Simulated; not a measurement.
```
Si O
1.0
     4.28475    2.47374    0.00005
    -4.28475    2.47374   -0.00005
     0.00006    0.00000    5.44050
Si O
3 6
Direct
  0.00005 0.52973 0.66667
  0.47032 0.47030 0.00000
  0.52975 0.00002 0.33333
  0.58752 0.73298 0.21454
  0.41253 0.14549 0.11880
  0.14551 0.41251 0.88120
  0.26710 0.85456 0.54790
  0.73300 0.58749 0.78546
  0.85458 0.26707 0.45210
```

Space group P3₁21.

All numbers below come from an electronic-structure code, DFT PBEsol, scalar-relativistic, plane waves, PAW.

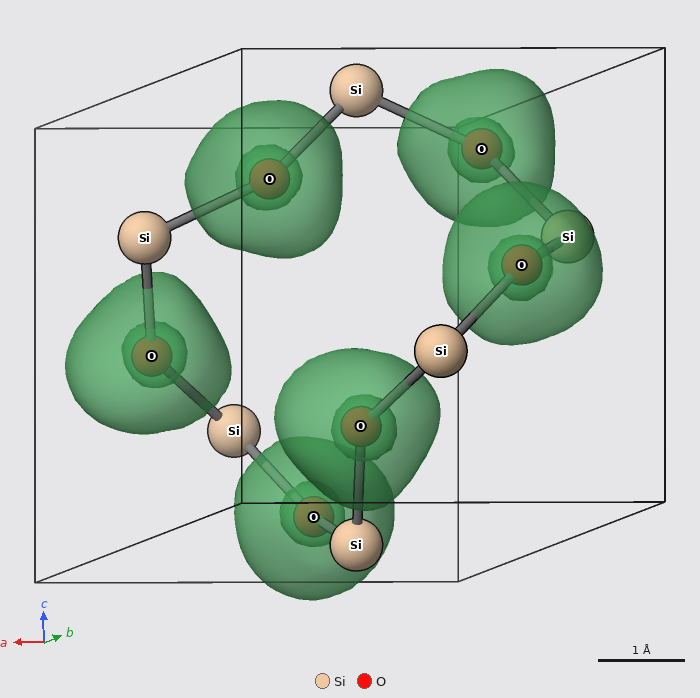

SiO₂. Isosurface of the electron localisation function at 0.7 (green), seen at an oblique angle. Core shells and regions of very low density are left out. Sticks mark near contacts.

### What do the ELF domains correspond to?

The surface consists of six regions on O in which the atom's valence shell and bonds are merged, counted in one cell of 9 atoms. Any copies at cell faces, edges or corners count once. Profiles from the grid: Si–O (1.62 Å): the ELF peaks at about 0.85 between the atoms; a polar covalent bond.

A run of the PBEsol cell relaxation behind this (9 atoms in its input) needed 17 s of wall time on 4 threads of Intel Xeon 6975P-C (Granite Rapids), with a peak memory of 0.56 GiB. The host was shared with other jobs. The program was a development build.
